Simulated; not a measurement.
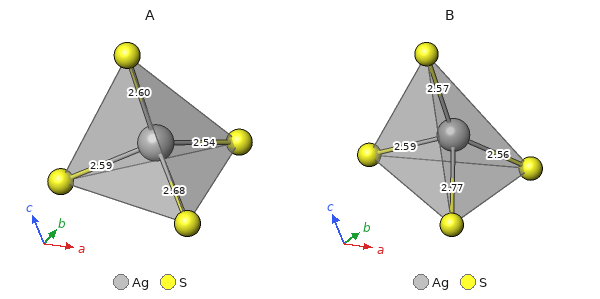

Sites of one shape (tetrahedron) in Ag₂TeS₃, Cc. Shape measures S are computed against regular polyhedra or, for capped shapes, the nearer of the equal-edge and equal-bond forms. Origin: the geometry relaxed with DFT, PAW plane waves, pbe.

> Rank the polyhedra from the most regular to the most distorted, by the shape measure S.

A (AgS4, S = 0.62, bonds 2.54 to 2.68 Å), B (AgS4, S = 2.09, bonds 2.56 to 2.77 Å).

The run behind this (12 atoms in its input) took 1.8 min of wall time on 2 threads (processor not recorded). The program was a development build.
